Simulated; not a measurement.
## Electronic structure of Sr$_{2}$Si in real space

Input file:

```
crystal:
  lattice:
    - [7.9598332345, 0.0, 0.0]
    - [0.0, 5.0921964091, 0.0]
    - [0.0, 0.0, 9.4720178872]
  atoms:
    - { symbol: Sr, position: [0.9815811512, 0.75, 0.8240476139] }
    - { symbol: Sr, position: [0.0184188488, 0.25, 0.1759523861] }
    - { symbol: Sr, position: [0.4815811512, 0.75, 0.6759523861] }
    - { symbol: Sr, position: [0.5184188488, 0.25, 0.3240476139] }
    - { symbol: Sr, position: [0.6526013583, 0.25, 0.9216465124] }
    - { symbol: Sr, position: [0.3473986417, 0.75, 0.0783534876] }
    - { symbol: Sr, position: [0.1526013583, 0.25, 0.5783534876] }
    - { symbol: Sr, position: [0.8473986417, 0.75, 0.4216465124] }
    - { symbol: Si, position: [0.2521114981, 0.25, 0.8980861906] }
    - { symbol: Si, position: [0.7478885019, 0.75, 0.1019138094] }
    - { symbol: Si, position: [0.7521114981, 0.25, 0.6019138094] }
    - { symbol: Si, position: [0.2478885019, 0.75, 0.3980861906] }
kpoints:
  mp_grid: { grid: [4, 4, 4] }
hamiltonian:
  xc: r2scan
  dispersion: rvv10
scf:
  occupations: { method: fermi_dirac, width: 0.03 }
relax:
  f_tol: 0.01
  cell: {}
  max_steps: 120
output:
  write_density: true
  write_potential: true
  elf: true
  volumetric_format: npy
```

Run with:

```sh
dft run input.yaml --threads 4 --pin off --max-ram 4608MiB --backend cpu --events-out ev --progress --plain --runs-dir out
```

Below, planes, directions and counts refer to the conventional cell (a = 8.06 Å, b = 5.13 Å, c = 9.54 Å, α = 90.00°, β = 90.00°, γ = 90.00°).

The fields are those of the run's last geometry, not of the input's.

Space group Pnma; a cell that goes back to a database of computed crystals (as listed there, or changed since), not necessarily the ambient phase; started from the database structure prototype, which need not be the ambient phase.

Level of theory: DFT, r2SCAN+rVV10, plane waves, PAW.

Core electrons are frozen (PAW), and the valence fields are smoothed inside the atomic spheres.

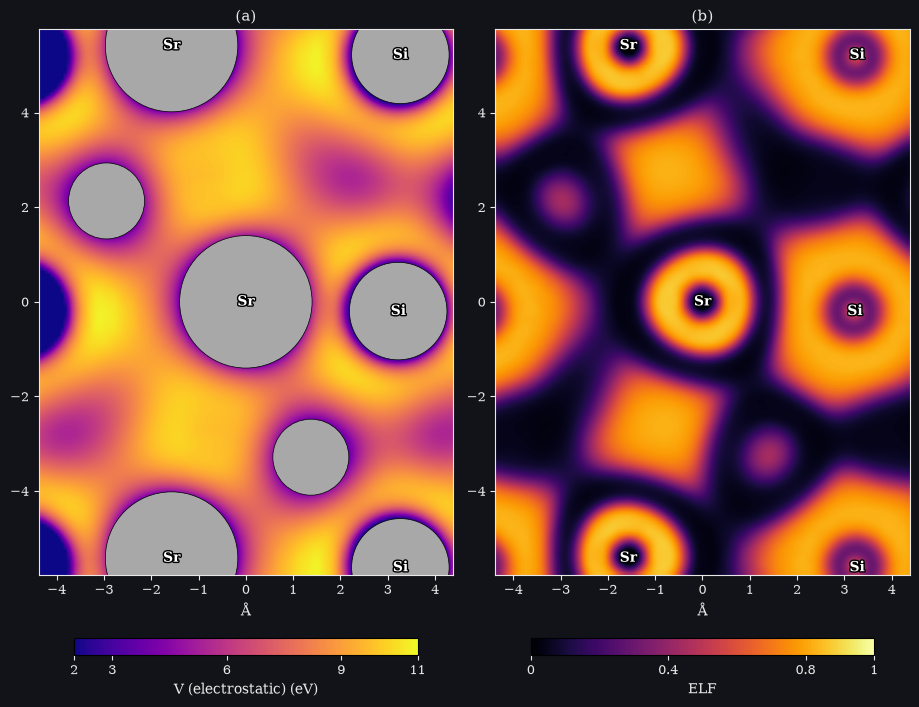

Figure 1. (a) electrostatic potential (local pseudopotential plus Hartree) felt by an electron; (b) ELF on the (011) plane of the conventional cell. Grey discs cover the atomic cores in the potential map.

> Describe what can be read from this map.

The section cuts through Sr and Si sites.
Sr–Si (3.23 Å): the ELF peaks at about 0.80 in the valence shell of Si, 1.0 Å from its nucleus, and drops to about 0.10 between the two atoms.
The features right at Sr lie inside the PAW spheres, where the map follows smoothed inner orbitals and isn't to be read closely.
Outside the cores the potential energy rises away from the atoms and is highest about 1.8 Å from the nearest atoms; its zero is arbitrary.

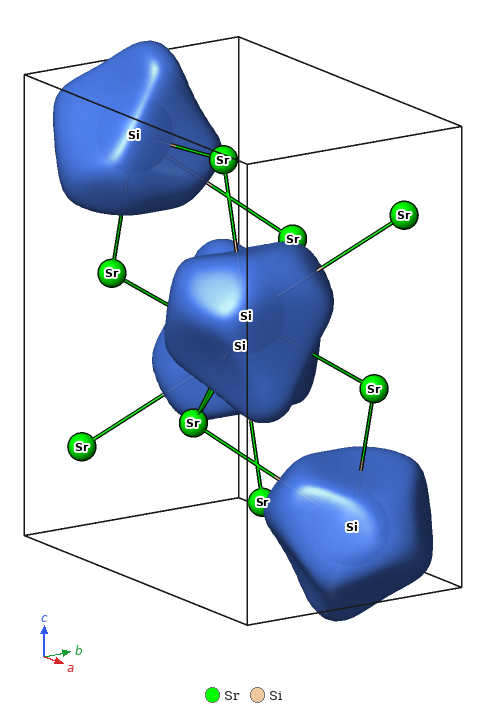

Figure 2. Isosurface of the ELF at 0.7 (blue), seen at an oblique angle. Core shells and regions of very low density are left out. Sticks mark near contacts.

> Describe the localisation domains.

At this value the surface marks out four regions wrapped around Si (the valence shell of each), counted in one cell of 12 atoms. Regions shared between cells count once. Along the contacts the grid gives the following. Sr–Si (3.16 Å): the ELF peaks at about 0.80 in the valence shell of Si, 1.0 Å from its nucleus, and drops to about 0.10 between the two atoms.

> Does the calculation make it a metal, or give it a gap?

It is gapped, with a Kohn–Sham gap of 0.60 eV at the computed k-points, an upper bound to the gap of this method.

Timing: the r2SCAN+rVV10 relaxation behind this (12 atoms in its input) took 2.6 min of wall time on 4 threads of Arm Neoverse V1, with a peak memory of 2.3 GiB. The host was shared with other jobs. The program was a development build.
